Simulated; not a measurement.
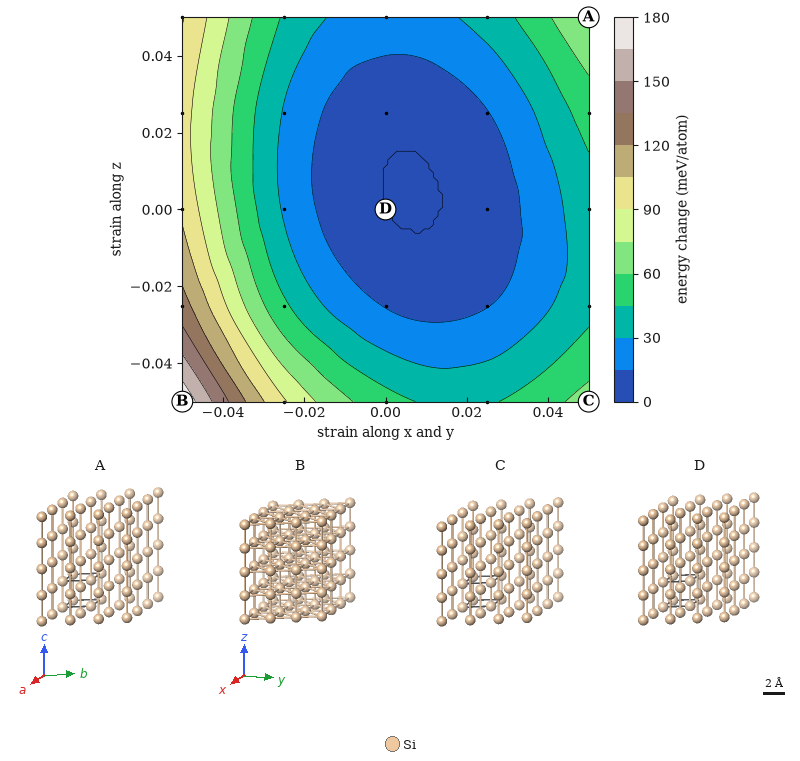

Crystalline Si (P6/mmm): the cell is strained equally along x and y and separately along z, with the atoms kept at their fractional coordinates. x, y and z are the Cartesian axes of the input. The map is interpolated between the computed points (dots). The lettered frames are marked on it. Style: ball-and-stick. Shown: the cell of the calculation, repeated 3 × 3 × 4 with one cell outlined, slightly off an axis.

All numbers below come from an electronic-structure code, DFT r2SCAN, scalar-relativistic, plane waves, PAW. Set-up: plane-wave cutoff 500 eV; k-point mesh 24 × 24 × 20; occupations gaussian; smearing width 0.15 eV; no spin polarisation. Energies (free energies at the smearing named) are counted from the cell as listed in its source, which wasn't relaxed.

> Describe the energy landscape.

In pairs of (strain along x and y; strain along z): the lowest computed point lies at (0.000, 0.000) (0.0 meV/atom), the highest at (−0.050, −0.050) (176.4 meV/atom). The valley is tilted: raising the in-plane strain is made harder by raising the strain along z (cross term 0.18 of the geometric mean of the two curvatures). Over the ranges scanned the energy rises more along the first axis, the in-plane strain. The pressure runs from −10.6 GPa at (0.050, 0.050) to 28.3 GPa at (−0.050, −0.050). The frames lie at A (0.050, 0.050): 75.8 meV/atom, B (−0.050, −0.050): 176.4 meV/atom, C (0.050, −0.050): 65.6 meV/atom, D (0.000, 0.000): 0.0 meV/atom.

Cost: 25 of the runs behind this (r2SCAN single point) took 7.9 to 14 s of wall time each (median 10 s), on one thread of Arm Neoverse V1. Launch command: `dft run input.yaml --threads 1 --pin off --max-ram 2560MiB --backend cpu --events-out ev --progress --plain --runs-dir out`. The hosts were shared with other jobs. The program was a development build.
